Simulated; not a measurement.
# GdTl: band-structure calculation

System: GdTl (2 atoms in the cell).
Method: DFT, LDA, PAW with the program's default frozen-core files, scalar-relativistic, spin-polarised.

The structure derives from a Materials Project entry. It belongs to a series of runs on one base structure; here: PAW files in place of LAPW. Figures and captions count atoms from 1; the log counts them from 0 in places.

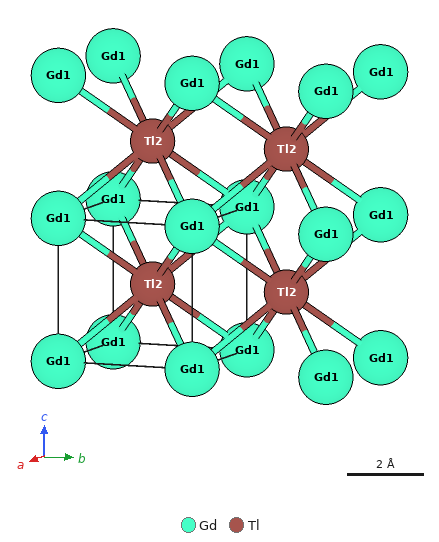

**Figure 1.** The structure as given in the input (ball-and-stick view of the cell of the calculation, repeated 1 × 2 × 2, seen slightly off an axis; atoms are numbered from 1 in the order of the input).

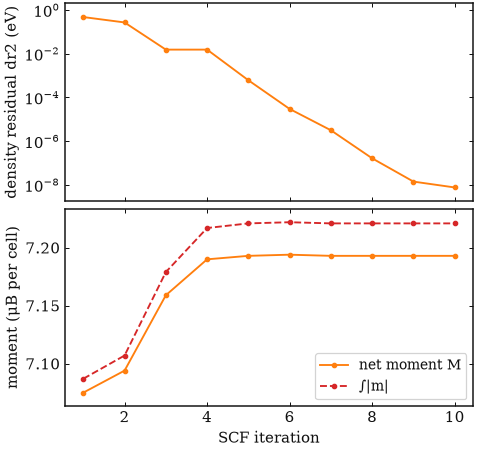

**Figure 2.** Convergence of the self-consistent field: density residual dr2 and magnetic moment against the SCF iteration. The residual falls almost steadily, with no more than small rises. The net moment goes from 7.1 to 7.2 μB per cell.

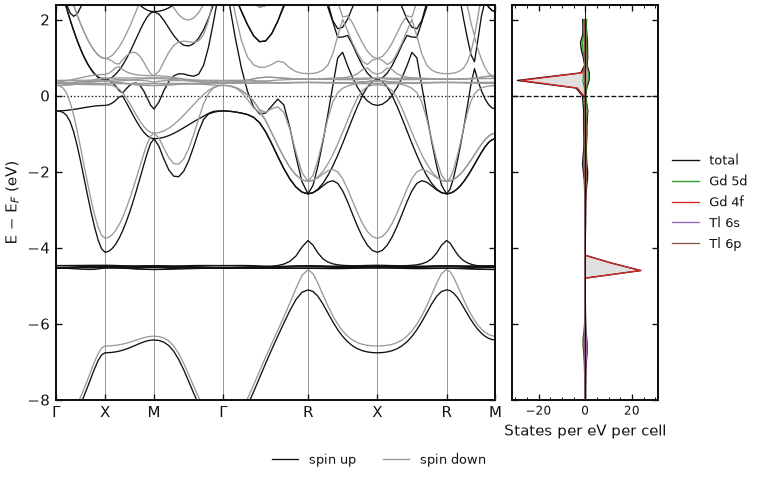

**Figure 3.** Band structure along Γ–X–M–Γ–R–X–R–M and density of states (projected on Löwdin-orthogonalised atomic shells), with energies from the Fermi level. Bands cross the Fermi level: a metal at this level of theory.

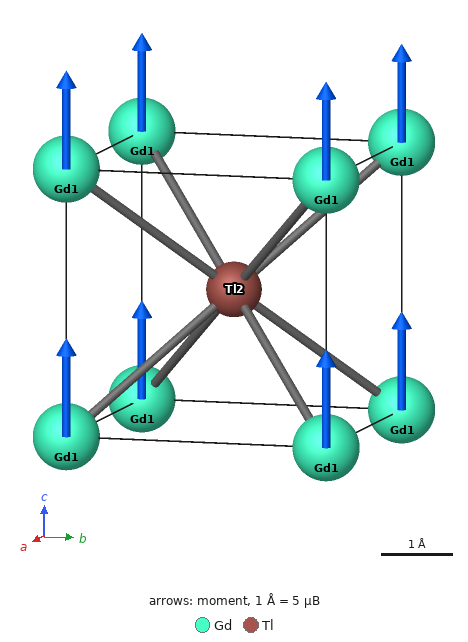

**Figure 4.** Magnetic moments of the sites as blue arrows (ball-and-stick view of the cell of the calculation, seen slightly off an axis; atoms are numbered from 1 in the order of the input); small moments hardly show. The run is collinear, so the axis drawn is arbitrary. Site moments: Gd1 (7.02 μB). They are counted near the atoms and needn't add up to the moment of the cell.

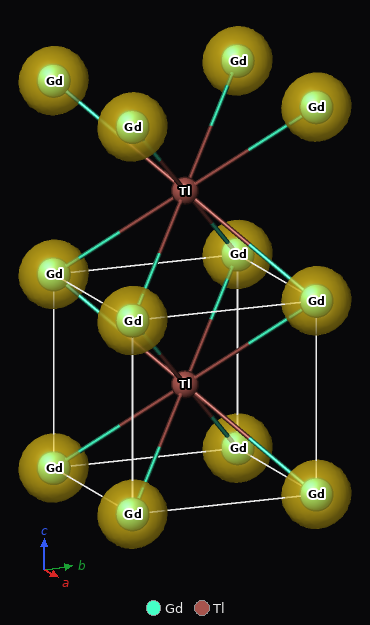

**Figure 5.** Isosurfaces of the magnetisation density (up minus down) at +1.5 (yellow) and −1.5 e/Å³ (cyan), seen slightly off an axis. Sticks mark near contacts. The outline is the cell set on symmetry axes. The cell of the calculation (2 atoms) carries 7.2 μB net. Only one sign reaches the isovalue. In a PAW calculation such maps are meaningful between the atoms, not at the nuclei.

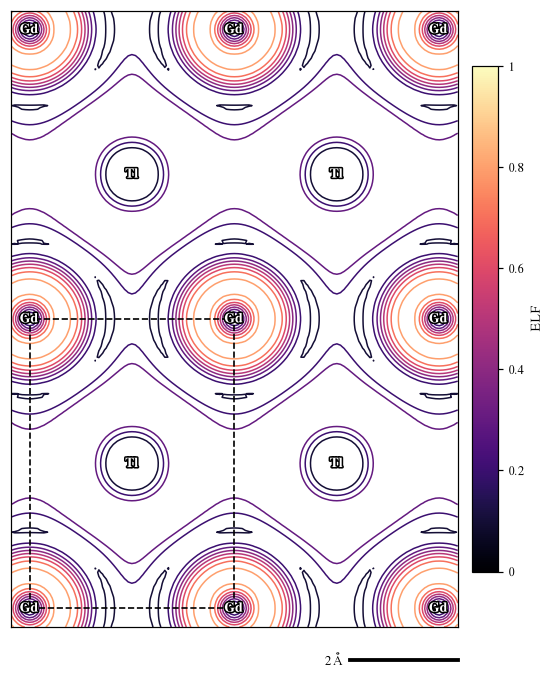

**Figure 6.** ELF on the (011) plane of the conventional cell. Atoms in the plane: Gd and Tl. Gd–Tl (3.30 Å): the ELF is about 0.20 at the midpoint (no localised pair between them). The strong features right at Gd lie inside the PAW spheres (semicore, d or f shells) and say nothing about bonding.

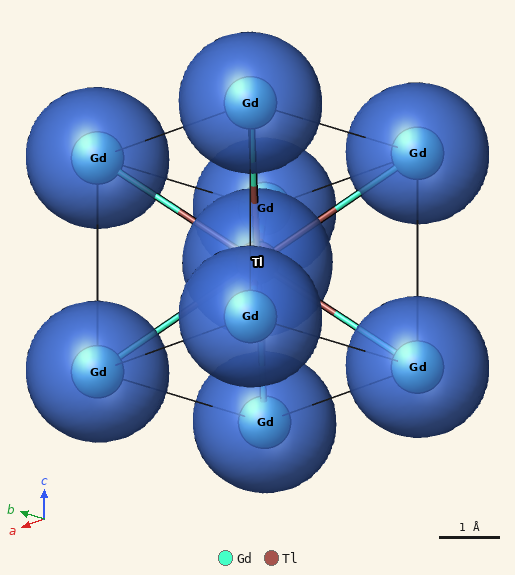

**Figure 7.** Isosurface of the valence pseudo-density at 0.3 e/Å³ (blue), seen at an oblique angle. Sticks mark near contacts. The outline is the cell set on symmetry axes. At this value the density breaks into separate islands; it holds about 80 % of the electrons treated as valence (semicore included). It is pinched off along the Gd–Tl (3.30 Å) contacts. On the grid the lowest density along these lines, outside the cores, is 0.14 e/Å³ (Gd–Tl, 3.30 Å).

The input and output of the run follow.

The input:
```yaml
crystal:
  lattice:
    - [3.81356485, 0.0, 0.0]
    - [0.0, 3.81356485, 0.0]
    - [0.0, 0.0, 3.81356485]
  atoms:
    - { symbol: Gd, position: [0.0, 0.0, 0.0], spin: 7.0 }
    - { symbol: Tl, position: [0.5, 0.5, 0.5] }
magnetization:
  spin_polarized: true
kpoints:
  mp_grid: { grid: [10, 10, 10] }
  band_path:
    path:
      - [0.0, 0.0, 0.0]
      - [0.0, 0.5, 0.0]
      - [0.5, 0.5, 0.0]
      - [0.0, 0.0, 0.0]
      - [0.5, 0.5, 0.5]
      - [0.0, 0.5, 0.0]
      - [0.5, 0.5, 0.5]
      - [0.5, 0.5, 0.0]
    npoints: 14
scf:
  occupations: { method: fermi_dirac, width: 0.05 }
hamiltonian:
  xc: lda
  pseudopotentials: { kind: paw }
output:
  forces: true
  stress: true
  eigenvalues: true
  efg: { contact_densities: true }
  populations: true
  bader: true
  dos: { projected: true, de: 0.2, e_range: [-14, 8] }
  write_density: true
  write_potential: true
  elf: true
  volumetric_format: npy
```

Launch command:
```bash
dft run input.yaml --threads 1 --pin off --max-ram 3072MiB --backend cpu --events-out ev --progress --plain --runs-dir out
```

Output:
```
Gd: projections on atomic orbitals take those of the free atom [Kr 4d10] 4f7 5s2 5p6 5d1 6s2, of charge +0.00 (hamiltonian.pseudopotentials.projection_atoms); the dataset's partial waves leave at most 2.5e-4 of an orbital's norm unspanned inside its sphere
Gd, Tl: output.efg is read without spin–orbit coupling, which moves field gradients at and beside such atoms by some per cent and up to a factor of two; PAW files take it under magnetization.noncollinear and magnetization.spin_orbit
Engine: dft, aarch64-unknown-linux-gnu
Pseudopotentials: kind: paw
Pseudopotential: Gd, paw, valence charge 18, recommended cutoff 420 eV (normal), Gd.paw
Pseudopotential: Tl, paw, valence charge 13, recommended cutoff 420 eV (normal), Tl.paw
Functional definition: SPW92
  exchange = slater_x
  correlation = pw_c
Crystal: 2 atoms, lattice volume = 55.462 Å³
Basis set: ecut = 420 eV, 1045 PW (Γ)
Bands: 23, of which v1, the nominal top of the filled ones, is band 16 counted from 1 (15 counted from 0)
Symmetry: 48 space group operations
Space group: Pm-3m (ITA 221), of the structure as read, at distance tolerance 3.8e-5 Å
Magnetic group: BNS 221.92 (UNI 1594), of the structure as read, at distance tolerance 3.8e-5 Å
k-points: 56 of 1000
Non-local potential: Gd, projectors of the file, l = 0: 3, l = 1: 2, l = 2: 2, l = 3: 3
Non-local potential: Tl, projectors of the file, l = 0: 2, l = 1: 2, l = 2: 2, l = 3: 1
PAW form: soft (Blöchl's): semilocal exchange-correlation on the pseudo side does not see the compensation charge
PAW frozen core: Gd, regenerated for the run's functional, and the local potential with it (the file was generated under x = pbe(κ = 0.804, μ = 0.2195149727645171), c = pbe(β = 0.06672455060314922))
PAW frozen core: Tl, regenerated for the run's functional, and the local potential with it (the file was generated under x = pbe(κ = 0.804, μ = 0.2195149727645171), c = pbe(β = 0.06672455060314922))
PAW one-centre angular grid: Gd, 590 points (default); XC on 64 Gauss nodes
PAW one-centre angular grid: Tl, 590 points (default); XC on 64 Gauss nodes
Initial density: superposition of atomic densities (chi_scale 0.1, normalization cell)
Starting moments: Σ|m| = 7 μB on 1 of 2 sites
Initial wavefunctions: pseudopotential atomic-orbital guess
Functional: x = slater, c = lda
iter 1 solved again at ethr=1.50e-3 eV; its pass at ethr=3.10e-3 eV (dr2=4.66e-1 eV) is discarded
SCF iter   1: F=—  HF=-20274.449738 eV  |F-HF|=—  |Δ(HF+E_count)|=         —  Δρ=2.13e-2 (↑1.38e-2 ↓2.13e-2)  dr2=4.66e-1  dr2_m=7.16e-2  M=7.075 μB ∫|m|=7.087 μB  β_m=0.30  ethr=1.50e-3  ⟨swp⟩=1.0  Hψ=14308  notcnv=0
Mixer restart at iter 1: flushing history
preconditioner: auto → Kerker (q_TF=auto, 2.476 Å⁻¹)  [metal: Δε(μ)=0.006 eV  Ē_g=11.224 eV  σ=0.050 eV  W_gap=0.03  n_scr=18 (ndim 8)  ℏωp=26.9 eV  f_vac=0.000  D(μ)=2.76/eV (n_scr^D=26)]
spin=Collinear: Kerker preconditioning applied to the charge; magnetization (m = ρ↑ − ρ↓) channel mixes plain (no charge-response kernel on spin).
SCF iter   2: F=—  HF=-20274.377782 eV  |F-HF|=—  |Δ(HF+E_count)|=   7.20e-2  Δρ=1.74e-2 (↑9.53e-3 ↓1.74e-2)  dr2=2.64e-1  dr2_m=4.73e-2  M=7.094 μB ∫|m|=7.107 μB  β_m=0.65  ethr=1.50e-3  ⟨swp⟩=1.5  Hψ=2660  notcnv=0
SCF iter   3: F=—  HF=-20274.381129 eV  |F-HF|=—  |Δ(HF+E_count)|=   3.35e-3  Δρ=4.64e-3 (↑3.39e-3 ↓4.64e-3)  dr2=1.51e-2  dr2_m=5.68e-3  M=7.159 μB ∫|m|=7.179 μB  β_m=0.78  ethr=8.53e-4  ⟨swp⟩=2.6  Hψ=5400  notcnv=0  defer=1
SCF iter   4: F=—  HF=-20274.381457 eV  |F-HF|=—  |Δ(HF+E_count)|=   3.27e-4  Δρ=2.74e-3 (↑2.12e-3 ↓2.74e-3)  dr2=1.51e-2  dr2_m=1.35e-4  M=7.190 μB ∫|m|=7.217 μB  β_m=0.64  ethr=4.89e-5  ⟨swp⟩=2.7  Hψ=5068  notcnv=0  defer=1
SCF iter   5: F=—  HF=-20274.376952 eV  |F-HF|=—  |Δ(HF+E_count)|=   4.50e-3  Δρ=6.59e-4 (↑4.55e-4 ↓6.59e-4)  dr2=5.99e-4  dr2_m=2.37e-5  M=7.193 μB ∫|m|=7.221 μB  β_m=0.82  ethr=4.86e-5  ⟨swp⟩=2.1  Hψ=5181  notcnv=0
SCF iter   6: F=—  HF=-20274.377151 eV  |F-HF|=—  |Δ(HF+E_count)|=   1.99e-4  Δρ=1.65e-4 (↑1.31e-4 ↓1.65e-4)  dr2=2.92e-5  dr2_m=5.25e-7  M=7.194 μB ∫|m|=7.222 μB  β_m=0.91  ethr=1.93e-6  ⟨swp⟩=2.0  Hψ=4953  notcnv=0
SCF iter   7: F=—  HF=-20274.377170 eV  |F-HF|=—  |Δ(HF+E_count)|=   1.86e-5  Δρ=5.43e-5 (↑3.95e-5 ↓5.43e-5)  dr2=3.09e-6  dr2_m=2.25e-7  M=7.193 μB ∫|m|=7.221 μB  β_m=0.95  ethr=9.41e-8  ⟨swp⟩=2.0  Hψ=3917  notcnv=0
SCF iter   8: F=—  HF=-20274.377172 eV  |F-HF|=—  |Δ(HF+E_count)|=   1.85e-6  Δρ=1.08e-5 (↑1.08e-5 ↓1.01e-5)  dr2=1.61e-7  dr2_m=1.69e-8  M=7.193 μB ∫|m|=7.221 μB  β_m=0.98  ethr=9.97e-9  ⟨swp⟩=2.0  Hψ=4341  notcnv=0
SCF iter   9: F=—  HF=-20274.377172 eV  |F-HF|=—  |Δ(HF+E_count)|=   7.78e-8  Δρ=4.39e-6 (↑1.88e-6 ↓4.39e-6)  dr2=1.39e-8  dr2_m=2.78e-9  M=7.193 μB ∫|m|=7.221 μB  β_m=0.99  ethr=5.18e-10  ⟨swp⟩=2.2  Hψ=3521  notcnv=0
SCF iter  10: F=-20274.377172 eV  HF=-20274.377172 eV  |F-HF|=4.46e-9  |Δ(HF+E_count)|=   2.92e-8  Δρ=3.89e-6 (↑7.23e-7 ↓3.89e-6)  dr2=7.50e-9  dr2_m=2.02e-9  M=7.193 μB ∫|m|=7.221 μB  ethr=4.47e-11  ⟨swp⟩=6.1  Hψ=15640  notcnv=0
SCF 1 converged in 10 iterations: F = -20274.377172 eV  dr2 = 7.50e-9
  greatest PAW one-centre occupation: 0.998 electrons in one spin orbital (limit 2), on the Gd atom at site 0 (counted from 0), in its partial waves of l = 0
NSCF: frozen V_eff on 99 k-points
SCF converged after 10 iterations
Magnetization: 7.1928 μB (19.0964 up, 11.9036 down)
Absolute magnetization: 7.2206 μB (∫|ρ↑−ρ↓|, with the PAW one-centre terms)
Spin contamination: 0.0370 ħ² per cell (⟨S²⟩ above its minimum at these occupations)
Per-site moments (μB) at R_I (Å): [(7.02156272399214, 1.3623406661202495), (-0.00571788741908465, 1.3623406661202495)]
Free energy (F): -20274.377172 eV
Harris-Foulkes:  -20274.377172 eV  (|F-HF|=4.46e-9)
Internal energy: -20274.362897 eV  (E = F + TS)
E sigma→0 (E₀):  -20274.370034 eV
Entropy (-TS):   -0.014274 eV (-7.137 meV/atom)
Fermi energy:    12.765122 eV
--- Per-component energies (eV) ---
  E_band       = 13.966179
  E_kinetic    = 735.561629
  E_local      = -2853.658795  (includes V_loc(G=0)·N_el)
  E_nonlocal   = 622.287656
  E_hartree    = 1146.979651
  E_xc         = -458.779298
  E_vxc        = -393.930110  (∫ρ·V_xc dr)
  E_paw        = -16118.489674  (= ΣΔE_a)
  E_vpaw       = -390.248689  (= ΣTr[D̂ρ^β])
  E_aug_tail   = 0.000032  (compensation charges beyond the density's cutoff)
  E_ewald      = -3349.401571
  E_core_change = 1.137472  (= ΣΔE_core)
  E_smearing   = -0.014274  (= −TS)
  E_closure    = -0.000000  (closes the sum)
  Σ components = -20274.377172   (vs F -20274.377172, Δ=0.00e0)
--- Forces (eV/Å), atoms counted from 1 ---
  atom   1  Gd     0.00000000     0.00000000    -0.00000000
  atom   2  Tl     0.00000000    -0.00000000     0.00000000
  max |Σ_I F_I| component: 4.54e-29 eV/Å
--- Stress (GPa, compression-positive) ---
       -3.754114       0.000000       0.000000
       -0.000000      -3.754114      -0.000000
        0.000000       0.000000      -3.754114
  P = ⅓ Tr σ = -3.7541 GPa (-37.541 kbar)
--- PAW observables at the nuclei: V_zz in 10²¹ V/m², potentials from the cell's mean, atoms counted from 1 ---
  atom   1  Gd V_zz =    +0.000000   η = 0.0000   by run symmetry: forbidden
            electrostatic potential = -11779.641811 V   contact ρ = 3967588.701315 e/Å³   contact ρ_s (e/Å³): all electrons +0.763839, valence +67.061120
  atom   2  Tl V_zz =    +0.000000   η = 0.0000   by run symmetry: forbidden
            electrostatic potential = -17136.834359 V   contact ρ = 15225062.296338 e/Å³   contact ρ_s (e/Å³): all electrons -6.344368, valence -6.325724
--- Band table (eV; the first three rows and the last of 112) ---
  k-point 0 ↑: bands = ["-32.4465", "-9.8411", "-9.8411", "-9.8411", "1.2062", "1.2062", "1.4157", "1.4157", "1.4157", "3.8892", "8.2312", "8.2312", "8.2312", "8.2442", "8.2442", "8.2442", "8.2961", "12.3634", "12.3634", "15.9691", "15.9691", "15.9691", "16.1991"]
  k-point 1 ↑: bands = ["-32.4455", "-9.8660", "-9.8395", "-9.8395", "1.2097", "1.2309", "1.4115", "1.4115", "1.4172", "4.0167", "8.2250", "8.2344", "8.2344", "8.2436", "8.2467", "8.2467", "8.2968", "12.2654", "12.3763", "15.1261", "15.1261", "15.2298", "16.1891"]
  k-point 2 ↑: bands = ["-32.4429", "-9.9305", "-9.8353", "-9.8353", "1.2191", "1.2953", "1.4006", "1.4006", "1.4212", "4.3876", "8.2105", "8.2419", "8.2419", "8.2419", "8.2548", "8.2548", "8.2986", "11.6125", "12.4108", "14.3218", "14.3218", "14.8701", "16.1632"]
  k-point 55 ↓: bands = ["-29.4777", "-7.8520", "-7.8520", "-7.8520", "1.3350", "1.3350", "1.3350", "1.6290", "1.6290", "8.1908", "10.5099", "10.5099", "10.5099", "13.1117", "13.1117", "13.1117", "13.1990", "13.1990", "13.1990", "13.3424", "17.9981", "17.9981", "17.9981"]
--- Löwdin populations: 2 sites ---
  site symbol       q [e]    m [muB]
     0     Gd     17.5138     7.2183
     1     Tl     13.4534    -0.0243
  spilling = 0.001059 (of n_electrons = 31.000000)
--- Bader charges: 2 sites ---
  site symbol  charge [e]  shift [e]    m [muB]
     0     Gd      1.1322     0.0000     7.1227
     1     Tl     -1.1322     0.0000     0.0701
  estimated error of the sums over rays = 2.8e-4 e
```

File bader_charges.tsv:
```
# site	symbol	x_ang	y_ang	z_ang	partial_charge_e	electrons	volume_ang3	relative_density_drop	shared_charge_e	partial_wave_shift_e	spin_moment_mub
# quadrature_error_electrons = 2.8e-4
0	Gd	0.0000	0.0000	0.0000	1.13220	62.86780	22.21	-	1.13220	0.00000	7.12267
1	Tl	1.9068	1.9068	1.9068	-1.13220	82.13220	33.25	-	-1.13220	0.00000	0.07012
```

File populations.tsv:
```
# site	symbol	l	j	q_up	q_dn
# orbitals = lowdin
# n_electrons = 31.000000
# spilling = 0.001059
# projection_atom_Gd: [Kr 4d10] 4f7 5s2 5p6 5d1 6s2
0	Gd	0_5S	-	0.973636	0.977055
0	Gd	0_6S	-	0.205894	0.188640
0	Gd	1_5P	-	2.984615	2.974558
0	Gd	2_5D	-	1.207686	0.803226
0	Gd	3_4F	-	6.994216	0.204230
1	Tl	0_6S	-	0.683152	0.695631
1	Tl	1_6P	-	1.065870	1.080910
1	Tl	2_5D	-	4.965531	4.962321
```

File rho_z.tsv:
```
# z_ang	rho[e/angstrom^3]	rho_spin[e/angstrom^3]
# format = dft-planar-average/11
# lattice	3.813564850	0.000000000	0.000000000
# lattice	0.000000000	3.813564850	0.000000000
# lattice	0.000000000	0.000000000	3.813564850
# sites	2
# site	64	0.000000000	0.000000000	0.000000000
# site	81	1.906782425	1.906782425	1.906782425
0.000000	1.097865e0	6.297678e-1
0.141243	1.040800e0	5.668929e-1
0.282486	8.855748e-1	4.119816e-1
0.423729	6.787775e-1	2.401955e-1
0.564973	4.817833e-1	1.135284e-1
0.706216	3.393353e-1	4.705892e-2
0.847459	2.634623e-1	2.079958e-2
0.988702	2.454478e-1	1.132598e-2
1.129945	2.748278e-1	7.121059e-3
1.271188	3.451011e-1	4.907815e-3
1.412431	4.474770e-1	3.678060e-3
1.553675	5.666484e-1	2.994624e-3
1.694918	6.785142e-1	2.728128e-3
1.836161	7.490618e-1	2.708758e-3
1.977404	7.490618e-1	2.708758e-3
2.118647	6.785142e-1	2.728128e-3
2.259890	5.666484e-1	2.994624e-3
2.401133	4.474770e-1	3.678060e-3
2.542377	3.451011e-1	4.907815e-3
2.683620	2.748278e-1	7.121059e-3
2.824863	2.454478e-1	1.132598e-2
2.966106	2.634623e-1	2.079958e-2
3.107349	3.393353e-1	4.705892e-2
3.248592	4.817833e-1	1.135284e-1
3.389835	6.787775e-1	2.401955e-1
3.531079	8.855748e-1	4.119816e-1
3.672322	1.040800e0	5.668929e-1
```

Results in brief:

| quantity | value |
| --- | --- |
| outcome | converged |
| space group (tolerance 0.01 Å) | Pm-3m (221) |
| electrons treated | 31 |
| free energy | −20274.3772 eV |
| Fermi energy | 12.765 eV |
| net moment of the cell | 7.19 μB |
| integrated absolute moment | 7.22 μB |
| pressure | −3.75 GPa |
| field gradient V_zz (10²¹ V/m²) | zero at all sites |
| electronic character | metal |
| largest force (length of the vector) | under 0.001 eV/Å |
| hardware | 1 thread of Arm Neoverse V1, 24 GiB of memory available, shared host |
| wall time | 29 s |
| peak memory | 0.48 GiB |

The program warns: the field gradients leave out spin–orbit coupling. Spin–orbit coupling is left out, which matters for Tl.
